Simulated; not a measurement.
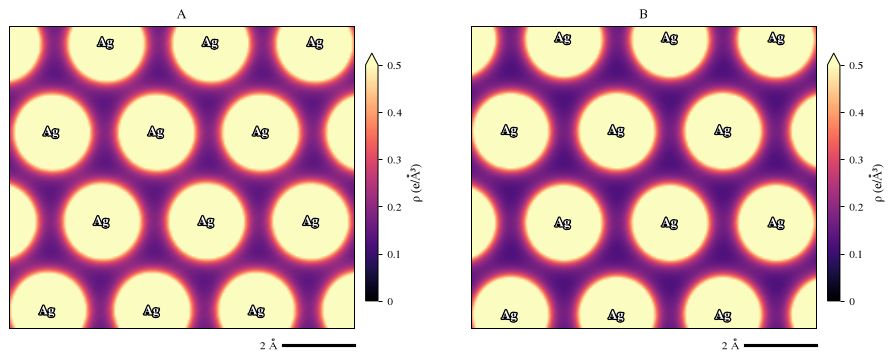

Ag. The valence pseudo-density of two cells that differ in size and shape, on the (001) plane of each (indices in the axes of the calculation cell), at one length scale and on one colour scale: B has 19.2 Å³ an atom and A 17.7.

Computed without spin polarisation.

Computed with DFT r2SCAN, scalar-relativistic, plane waves, PAW.

The larger cell:

```
Ag
1.0
     0.00000    2.12482    2.12482
     2.12482    0.00000    2.12482
     2.12482    2.12482    0.00000
Ag
1
Cartesian
  0.0000 0.0000 0.0000
```

The smaller cell: a = 2.948 Å, b = 2.948 Å, c = 2.889 Å, α = 60.65°, β = 60.65°, γ = 58.69°.

> What changes from the larger cell to the smaller?

From the larger cell to the smaller, the shortest Ag–Ag contact goes from 3.00 to 2.89 Å, and the density at its midpoint from 0.17 to 0.21 e/Å³; the pressure goes from −8 to −2.5 GPa.

Run times: of two timed runs behind this (r2SCAN single point), the shorter needed 6.9 s of wall time and the longer 15 s, on one thread of Intel Xeon Platinum 8488C (Sapphire Rapids). The hosts were shared with other jobs. The program was a development build.
